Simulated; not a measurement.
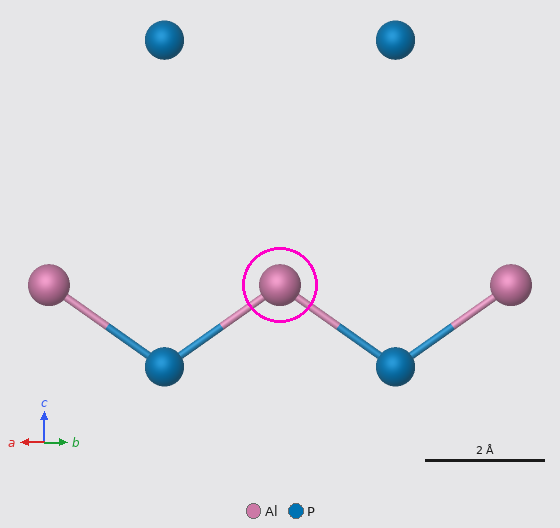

Perfect AlP. A ball-and-stick model of the atoms within 5.4 Å of one point, in a slice 3.4 Å thick across the line of sight, seen along [110].

The calculation used an electronic-structure code, DFT PBE, scalar-relativistic, plane waves, PAW. (plane-wave cutoff 420 eV; k-point mesh 3 × 3 × 3; occupations gaussian; smearing width 0.01 eV; no spin polarisation) The cell is small and the k-mesh coarse, so the numbers are rough. A uniform background neutralises the charged cell. The axes drawn are those of the host's conventional cell.

An aluminium atom is replaced by silicon at the ringed place, in charge state +1. The supercell has 32 sites, and the atoms are relaxed at the host's cell.

Q: How do the neighbours respond?

A: In the host the Al atom has 4 P at 2.38 Å; the Si atom ends with 4 P at 2.31 Å. Of the host's atoms, a phosphorus atom moves furthest from its site, by 0.08 Å.

The relaxed defect, seen from the same direction:

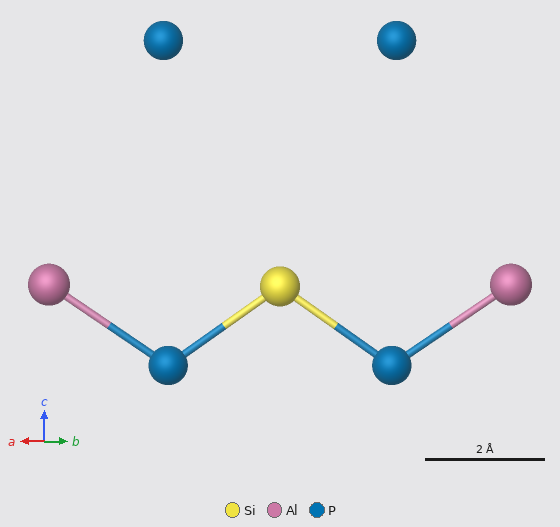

Wall times with 32 atoms in the input, where recorded: PBE single point, 11 s; PBE relaxation, 24 s. They ran on 4 threads of Arm Neoverse V1. The times give a sense of scale, and aren't a controlled comparison. The machines were shared with other jobs. The program was a development build.
